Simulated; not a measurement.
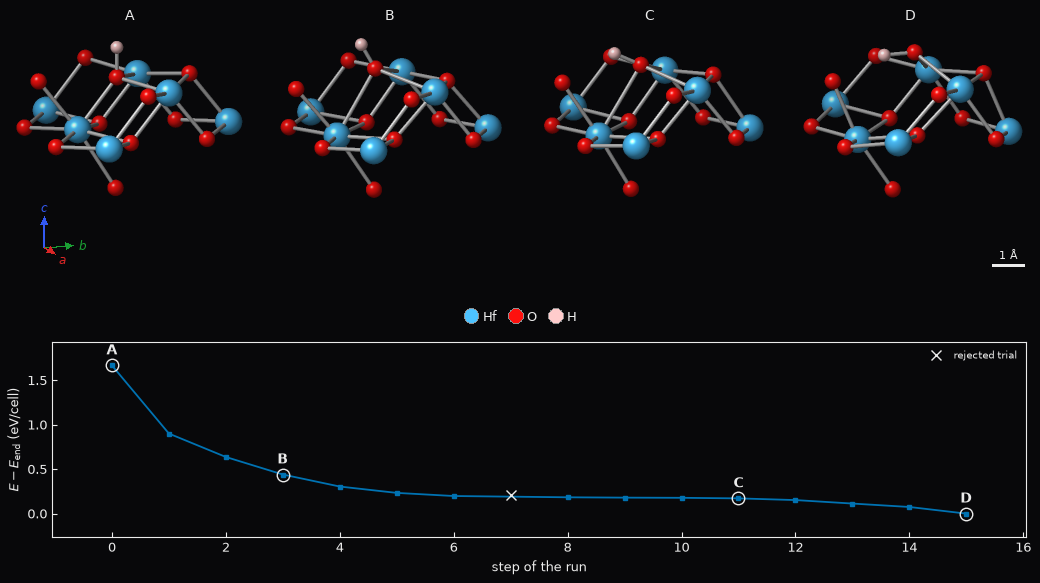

Frames of a constrained relaxation of a slab of composition Hf$_{10}$HO$_{20}$ (cut from the Fm-3m phase), marked on the history of the run. The picture is a ball-and-stick view of the atoms within 4.2 Å of the atom that moves most (axes of the 1 × 2 repeat of the cell, outlined in the plane, without the vacuum (origin shifted)), seen slightly off an axis.

Case: H put at a top O site. The slab is the (1 1 0) face of HfO2 with H on it. 12 atoms are held fixed.

Level of theory: DFT PBE+D3(BJ), scalar-relativistic, plane waves, PAW. Set-up: plane-wave cutoff 420 eV; k-point mesh 4 × 5 × 1; occupations gaussian; smearing width 0.05 eV; collinear spin; dipole correction; atoms relaxed in a fixed cell; force threshold 0.03 eV/Å; at most 70 steps.

### What happens along the run?

The run was cut off at its time limit before the relaxation converged, so the last structure is only a point on the way. The energy falls by 1.667 eV per cell of the calculation in 14 accepted moves (15 points after the start). Largest force component left free by the constraints: 2.5 eV/Å at the start, 1.1 eV/Å at the end. The line search rejected the trial step at point 7 of the run, counted from 0. The largest move is that of an O atom, 0.98 Å at 37° to the normal (+c side). Largest moves by element: O 0.98 Å, H 0.48 Å, Hf 0.39 Å. The lattice vectors keep their values. Some distances before and after: Hf–O 2.109 → 3.352 Å, Hf–Hf 3.402 → 3.874 Å, Hf–O 2.349 → 2.064 Å, Hf–O 2.198 → 2.358 Å. Near contacts open, among them: Hf–O (2.11 → 3.35 Å). Among the angles between lasting bonds that change: Hf–O–H 96.9° → 115.3°, Hf–O–Hf 110.3° → 105.3°, Hf–O–Hf 104.8° → 100.2°. Cost: 2.2 h on 4 threads of Arm Neoverse V1 (shared host), peak memory 5.5 GiB. From step 0 to 3: the H atom moves most (0.54 Å), energy −1.227 eV per cell of the calculation. From step 3 to 11: the H atom moves most (0.36 Å), energy −0.268 eV per cell of the calculation. From step 11 to 15: an O atom moves most (0.60 Å), energy −0.172 eV per cell of the calculation.

```json
{"step": "0", "E − E(0), meV/atom": "0.00", "largest force component, eV/Å": "2.4816", "note": ""}
{"step": "1", "E − E(0), meV/atom": "-24.72", "largest force component, eV/Å": "2.2501", "note": ""}
{"step": "2", "E − E(0), meV/atom": "-33.22", "largest force component, eV/Å": "2.3608", "note": ""}
{"step": "3", "E − E(0), meV/atom": "-39.58", "largest force component, eV/Å": "1.5680", "note": ""}
{"step": "4", "E − E(0), meV/atom": "-43.94", "largest force component, eV/Å": "0.6086", "note": ""}
{"step": "5", "E − E(0), meV/atom": "-46.25", "largest force component, eV/Å": "0.4687", "note": ""}
{"step": "6", "E − E(0), meV/atom": "-47.38", "largest force component, eV/Å": "0.2491", "note": ""}
{"step": "7", "E − E(0), meV/atom": "-47.17", "largest force component, eV/Å": "0.8709", "note": "rejected"}
{"step": "8", "E − E(0), meV/atom": "-47.85", "largest force component, eV/Å": "0.2042", "note": ""}
{"step": "9", "E − E(0), meV/atom": "-47.97", "largest force component, eV/Å": "0.0794", "note": ""}
{"step": "10", "E − E(0), meV/atom": "-48.03", "largest force component, eV/Å": "0.1503", "note": ""}
{"step": "11", "E − E(0), meV/atom": "-48.24", "largest force component, eV/Å": "0.1329", "note": ""}
{"step": "12", "E − E(0), meV/atom": "-48.85", "largest force component, eV/Å": "0.3650", "note": ""}
{"step": "13", "E − E(0), meV/atom": "-50.12", "largest force component, eV/Å": "1.2142", "note": ""}
{"step": "14", "E − E(0), meV/atom": "-51.36", "largest force component, eV/Å": "1.5334", "note": ""}
{"step": "15", "E − E(0), meV/atom": "-53.77", "largest force component, eV/Å": "1.1203", "note": ""}
```

Limits of the set-up: the periodic images lie only 5.1 Å apart, so the values are limited by the cell's size.
